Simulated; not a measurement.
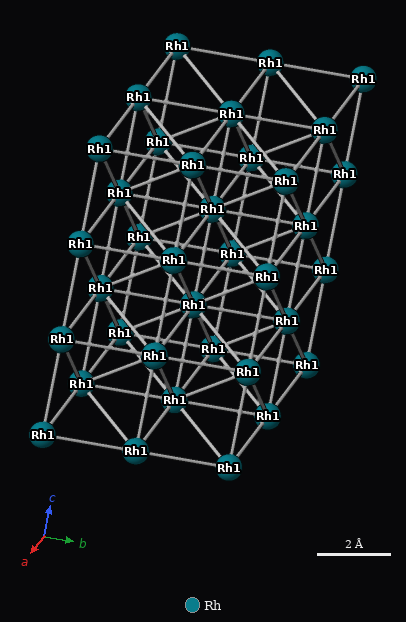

Fig. 1: The structure as given in the input (ball-and-stick view of the reduced cell, repeated 2 × 2 × 3, seen at an oblique angle; atoms are numbered from 1 in the order of the input).

# Single-point calculation of Rh

System: Rh (1 atom in the cell).
Method: DFT, PBE, plane waves, PAW, spin-polarised.

The structure derives from an entry of the Crystallography Open Database. Some settings of this run were made unusual or wrong on purpose. Figures and captions count atoms from 1; the log counts them from 0 in places.

## Input file
```yaml
crystal:
  lattice:
    - [0.015471859, 1.9370951921, 1.9122585573]
    - [1.8929648386, 0.0127668216, 1.9149635948]
    - [1.9065484128, 1.9533838037, -0.0008167527]
  atoms:
    - { symbol: Rh, position: [0.0, 0.0, 0.0] }
basis:
  ecutwfc: 420
kpoints:
  mp_grid: { grid: [16, 16, 16] }
hamiltonian:
  xc: pbe
scf:
  occupations: { method: gaussian, width: 0.15 }
  max_iter: 60
output:
  forces: true
  eigenvalues: true
  stress: true
magnetization:
  spin_polarized: true
  initial_magnetization: 7
```

Run on 1 thread of Intel Xeon (Sapphire Rapids), 192 GiB of memory available, shared host.

Command:
```bash
dft run input.yaml --threads 1 --pin off --max-ram 2560MiB --backend cpu --events-out ev --progress --plain --runs-dir out
```

## Output
```
Warning: where an SCF of this run starts from atoms to list the orders of its open shells, Rh (site 0, from 0) starts with 2.00 μB on its 4d shell and 1.00 μB on its 5s shell, in the place of the 7.00 μB that the deck gives it: its open shells can hold no more by Hund's first rule. To start from spheres of the given moment, type scf.initial_density.shell_occupations: []
Engine: dft, x86_64-unknown-linux-gnu
Pseudopotentials: kind: paw
Pseudopotential: Rh, paw, valence charge 17, recommended cutoff 420 eV (normal), Rh.paw
Functional definition: PBE
  parameter kappa = 0.804
  parameter beta = 0.06672455060314922
  exchange = pbe_x(kappa = kappa, mu = beta*pi^2/3)
  correlation = pbe_c(beta = beta)
Crystal: 1 atoms, lattice volume = 14.042 Å³
Basis set: ecut = 420 eV, 281 PW (Γ), exchange–correlation on 40×36×40 points (8 copies of the dense FFT grid, shifted against one another)
Bands: 16, of which v1, the nominal top of the filled ones, is band 9 counted from 1 (8 counted from 0)
Symmetry: 2 space group operations
Space group: P-1 (ITA 2), of the structure as read, at distance tolerance 2.4e-5 Å
Magnetic group: BNS 2.4 (UNI 4), of the structure as read, at distance tolerance 2.4e-5 Å
k-points: 2052 of 4096
Non-local potential: Rh, projectors of the file, l = 0: 3, l = 1: 2, l = 2: 2, l = 3: 1
PAW form: soft (Blöchl's): semilocal exchange-correlation on the pseudo side does not see the compensation charge
PAW one-centre angular grid: Rh, 590 points (default); XC on 64 Gauss nodes
Initial density: superposition of atomic densities (chi_scale 0.1, normalization cell)
Starting moments: Σ|m| = 7 μB on 1 of 1 site
Initial wavefunctions: pseudopotential atomic-orbital guess
Functional: x = pbe(κ = 0.804, μ = 0.2195149727645171), c = pbe(β = 0.06672455060314922)
SCF iter   1: F=—  HF=-6369.692605 eV  |F-HF|=—  |Δ(HF+E_count)|=         —  Δρ=2.66e-1 (↑1.65e-1 ↓2.66e-1)  dr2=4.48e0  dr2_m=5.31e0  M=7.000 μB ∫|m|=7.000 μB  β_m=0.30  ethr=3.10e-3  ⟨swp⟩=5.4  Hψ=359283  notcnv=0
Mixer restart at iter 1: flushing history
preconditioner: auto → none  [metal: Δε(μ)=0.000 eV  Ē_g=16.297 eV  σ=0.150 eV  W_gap=0.00  n_scr=0 (ndim 8)  ℏωp=29.7 eV  f_vac=0.000  D(μ)=1.23/eV (n_scr^D=14)]
SCF iter   2: F=—  HF=-6401.886450 eV  |F-HF|=—  |Δ(HF+E_count)|=         —  Δρ=1.60e-1 (↑1.50e-1 ↓1.60e-1)  dr2=5.32e-2  dr2_m=3.07e0  M=0.878 μB ∫|m|=0.878 μB  β_m=0.30  ethr=3.10e-3  ⟨swp⟩=2.7  Hψ=151642  notcnv=0  defer=5523
Mixer restart at iter 2: flushing history
SCF iter   3: F=—  HF=-6402.389234 eV  |F-HF|=—  |Δ(HF+E_count)|=   5.03e-1  Δρ=1.26e-1 (↑1.24e-1 ↓1.26e-1)  dr2=1.31e-2  dr2_m=2.00e0  M=0.572 μB ∫|m|=0.572 μB  β_m=0.54  ethr=3.13e-4  ⟨swp⟩=1.5  Hψ=86472  notcnv=0  defer=5523
SCF iter   4: F=—  HF=-6402.965233 eV  |F-HF|=—  |Δ(HF+E_count)|=   5.76e-1  Δρ=2.18e-2 (↑2.18e-2 ↓1.63e-2)  dr2=1.79e-1  dr2_m=1.36e-3  M=-0.009 μB ∫|m|=0.031 μB  β_m=0.48  ethr=7.71e-5  ⟨swp⟩=2.0  Hψ=125624  notcnv=0  defer=5324
SCF iter   5: F=—  HF=-6402.890695 eV  |F-HF|=—  |Δ(HF+E_count)|=   7.45e-2  Δρ=1.47e-2 (↑1.47e-2 ↓1.16e-2)  dr2=2.87e-3  dr2_m=2.15e-2  M=-0.077 μB ∫|m|=0.077 μB  β_m=0.54  ethr=7.71e-5  ⟨swp⟩=2.0  Hψ=134642  notcnv=0  defer=7774
SCF iter   6: F=—  HF=-6402.891751 eV  |F-HF|=—  |Δ(HF+E_count)|=   1.06e-3  Δρ=1.64e-3 (↑1.30e-3 ↓1.64e-3)  dr2=5.06e-5  dr2_m=2.50e-4  M=-0.005 μB ∫|m|=0.013 μB  β_m=0.77  ethr=1.69e-5  ⟨swp⟩=1.5  Hψ=96452  notcnv=0  defer=7488
SCF iter   7: F=—  HF=-6402.891905 eV  |F-HF|=—  |Δ(HF+E_count)|=   1.54e-4  Δρ=4.67e-4 (↑4.67e-4 ↓4.05e-4)  dr2=3.80e-5  dr2_m=1.17e-5  M=0.001 μB ∫|m|=0.002 μB  β_m=0.78  ethr=2.98e-7  ⟨swp⟩=2.0  Hψ=101102  notcnv=0  defer=7488
SCF iter   8: F=—  HF=-6402.891916 eV  |F-HF|=—  |Δ(HF+E_count)|=   1.14e-5  Δρ=9.67e-5 (↑9.67e-5 ↓7.61e-5)  dr2=1.31e-6  dr2_m=3.24e-7  M=0.000 μB ∫|m|=0.000 μB  β_m=0.87  ethr=2.24e-7  ⟨swp⟩=2.0  Hψ=85293  notcnv=0  defer=7488
SCF iter   9: F=—  HF=-6402.891917 eV  |F-HF|=—  |Δ(HF+E_count)|=   4.76e-7  Δρ=1.94e-5 (↑1.94e-5 ↓1.39e-5)  dr2=5.22e-8  dr2_m=4.20e-9  M=0.000 μB ∫|m|=0.000 μB  β_m=0.81  ethr=7.73e-9  ⟨swp⟩=2.1  Hψ=91682  notcnv=0  defer=7488
SCF iter  10: F=—  HF=-6402.891917 eV  |F-HF|=—  |Δ(HF+E_count)|=   9.75e-9  Δρ=3.86e-6 (↑3.86e-6 ↓2.75e-6)  dr2=1.50e-9  dr2_m=4.26e-10  M=0.000 μB ∫|m|=0.000 μB  β_m=0.91  ethr=3.07e-10  ⟨swp⟩=2.1  Hψ=99359  notcnv=0  defer=7488
SCF iter  11: F=—  HF=-6402.891917 eV  |F-HF|=—  |Δ(HF+E_count)|=   1.34e-9  Δρ=8.10e-7 (↑7.53e-7 ↓8.10e-7)  dr2=1.78e-11  dr2_m=6.55e-11  M=0.000 μB ∫|m|=0.000 μB  β_m=0.88  ethr=8.82e-12  ⟨swp⟩=2.4  Hψ=92991  notcnv=0  defer=7488
SCF iter  12: F=-6402.891917 eV  HF=-6402.891917 eV  |F-HF|=2.73e-12  |Δ(HF+E_count)|=  9.09e-13  Δρ=8.57e-8 (↑8.57e-8 ↓7.42e-8)  dr2=7.29e-13  dr2_m=2.60e-13  M=0.000 μB ∫|m|=0.000 μB  ethr=1.00e-12  ⟨swp⟩=5.2  Hψ=247329  notcnv=0
SCF 1 converged in 12 iterations: F = -6402.891917 eV  dr2 = 7.29e-13
  greatest PAW one-centre occupation: 1.000 electrons in one spin orbital (limit 2), on the Rh atom at site 0 (counted from 0), in its partial waves of l = 0
```

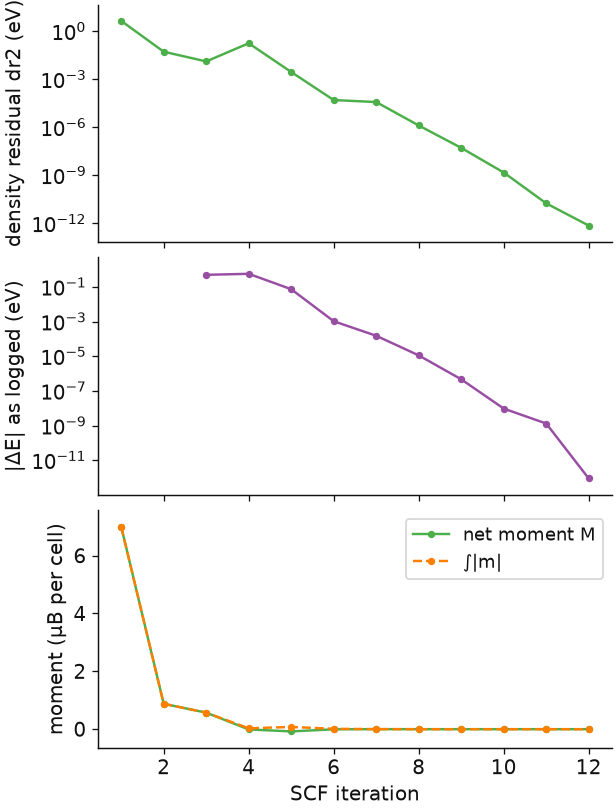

Fig. 2: Convergence of the self-consistent field: density residual dr2, size of the energy change and magnetic moment against the SCF iteration. The residual comes down, with one marked jump up, by a factor of about 15, at step 4. The net moment goes from 7.0 to 0.0 μB per cell, and ∫|m| falls to zero.

```
WARN: the starting moments were not kept: the SCF closed with an absolute magnetisation of 1.0e-6 μB, where they sum to 7 μB in size (1 site). That is at most 0.1 of that sum. Measured as dr2_m measures the in/out step, that magnetisation stands 6.9e-13 eV from none, at or under the dr2_threshold of 1.0e-7 eV: it is no larger than a step whose dr2_m would equal this threshold. The system may hold no moment; this SCF shows only that its start led to no more than that. To try another start: raise the starting moments (crystal.atoms[].spin, magnetization.per_species, magnetization.initial_magnetization, or on a non-collinear deck that types none of these the spinor_matrix: blocks that start its atoms; where the total moment is fixed, keep their sum and leave initial_magnetization as it is; typed ones take the place of any that the run laid by itself, positive ones on a crystal's lanthanoids without a Hubbard term where scf.initial_density.shell_occupations: [] is typed) or, if the notice of its spin-set hold's release reads "site moments contracting" or "site moments show no strong build", lengthen the hold (scf.mixing.spin_hold: { on: { confirm: 4 } }). Each may lead to a state that holds a moment. A second SCF, from the converged charge density, with the starting moments and any scf.initial_density.shell_occupations laid on it anew, would have followed, and was not run: the deck does not ask for one (magnetization.retry_lost_moments is false, the default). To let it run, set magnetization.retry_lost_moments: true and run the deck again, where that key's refused combinations let it; where memory then withholds it, that run's warning says so.
SCF converged after 12 iterations
Magnetization: 0.0000 μB (8.5000 up, 8.5000 down)
Absolute magnetization: 0.0000 μB (∫|ρ↑−ρ↓|, with the PAW one-centre terms)
Spin contamination: 0.0000 ħ² per cell (⟨S²⟩ above its minimum at these occupations)
Per-site moments (μB) at R_I (Å): [(9.058134611337629e-7, 1.1090058382813759)]
Free energy (F): -6402.891917 eV
Harris-Foulkes:  -6402.891917 eV  (|F-HF|=2.73e-12)
Internal energy: -6402.875000 eV  (E = F + TS)
E sigma→0 (E₀):  -6402.883459 eV
Entropy (-TS):   -0.016916 eV (-16.916 meV/atom)
Fermi energy:    21.787577 eV
--- Per-component energies (eV) ---
  E_band       = -93.994108
  E_kinetic    = 572.857482
  E_local      = -1589.354144  (includes V_loc(G=0)·N_el)
  E_nonlocal   = 354.571338
  E_hartree    = 558.681893
  E_xc         = -221.771682
  E_vxc        = -278.396132  (∫ρ·V_xc dr)
  E_paw        = -3586.872857  (= ΣΔE_a)
  E_vpaw       = -271.037326  (= ΣTr[D̂ρ^β])
  E_aug_tail   = 0.000863  (compensation charges beyond the density's cutoff)
  E_ewald      = -2490.987894
  E_smearing   = -0.016916  (= −TS)
  E_closure    = 0.000000  (closes the sum)
  Σ components = -6402.891917   (vs F -6402.891917, Δ=0.00e0)
--- Forces (eV/Å), atoms counted from 1 ---
  atom   1  Rh     0.00000000     0.00000000     0.00000000
  max |Σ_I F_I| component: 0.00e0 eV/Å
--- Stress (GPa, compression-positive) ---
        3.085836      -2.804640      -0.200453
       -2.804640      -2.462329       0.320548
       -0.200453       0.320548       0.416809
  P = ⅓ Tr σ = 0.3468 GPa (3.468 kbar)
--- Band table (eV; the first three rows and the last of 4104) ---
  k-point 0 ↑: bands = ["-57.0188", "-24.5196", "-24.5132", "-24.5070", "13.9842", "18.6567", "18.8166", "18.9707", "20.6995", "20.9655", "37.6191", "42.4115", "42.8513", "43.2701", "48.6441", "53.0575"]
  k-point 1 ↑: bands = ["-57.0150", "-24.5417", "-24.5194", "-24.5118", "14.1365", "18.6367", "18.8437", "19.0117", "20.6760", "20.9318", "37.8264", "41.8399", "42.9458", "43.4001", "49.4835", "52.2598"]
  k-point 2 ↑: bands = ["-57.0043", "-24.6155", "-24.5307", "-24.5210", "14.5679", "18.5251", "18.9522", "19.1407", "20.6433", "20.8646", "38.3494", "40.3082", "43.5447", "43.9988", "49.4439", "51.3984"]
  k-point 2051 ↓: bands = ["-56.9186", "-25.1856", "-24.6166", "-24.5900", "15.8437", "18.6003", "18.9039", "22.2643", "22.3941", "22.4763", "30.1138", "37.1995", "42.5242", "42.9926", "49.8483", "50.2911"]
```

## Outcome

- outcome: converged
- space group (tolerance 0.01 Å): C2/m (12)
- electrons treated: 17
- free energy: −6402.8919 eV
- Fermi energy: 21.788 eV
- gap on the k-point mesh: none (metallic)
- net moment of the cell: 0.00 μB
- integrated absolute moment: 0.00 μB
- pressure: 0.35 GPa
- largest force (length of the vector): under 0.001 eV/Å
- wall time: 62 s
- peak memory: 1 GiB

The input was spoiled on purpose: an impossible spin (`magnetization`). It hardly changed the energy here: the run converged to that of the sound run within 1 meV per atom. The program warns: some starting moments were not kept.
